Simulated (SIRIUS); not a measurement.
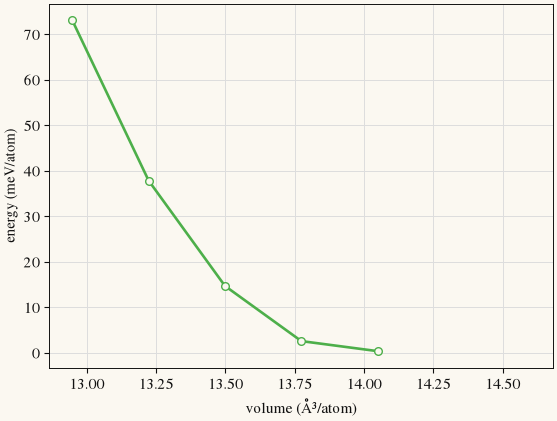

Plotted: energy against volume for Ta₂C, space group P-3m1 (No. 164).

Cell as given: a = 3.106 Å, b = 3.106 Å, c = 4.946 Å, α = 90.00°, β = 90.00°, γ = 120.00°; 3 atoms.

Method: all-electron LAPW DFT, no spin polarisation; energies at scaled volumes of the given cell, shape and fractions fixed, counted from the fit's minimum, third-order Birch-Murnaghan fit (SIRIUS 7.12.0). Level: PBE.

| setting | value |
| --- | --- |
| k mesh | 10×10×6 |
| occupations | Fermi–Dirac |
| smearing width | 0.05 eV |
| potentials | all electron FP LAPW |
| program settings | basis apw+lo standard, gk cutoff 4.56 1/bohr, pw cutoff 24 1/bohr |

The points at volume 14.33 Å³/atom and 14.60 Å³/atom are left out of the plot. What values does the calculation give there?

```csv
volume (Å³/atom),energy (meV/atom)
14.33,7.07
14.60,21.92
```

Limits of the calculation: shape and atomic fractions are frozen while scaling, which makes layered, chain and framework solids too stiff.

The PBE equation of state behind this (3 atoms in its input) took 46 min on one thread of Arm Neoverse V2. The host was shared with other jobs.
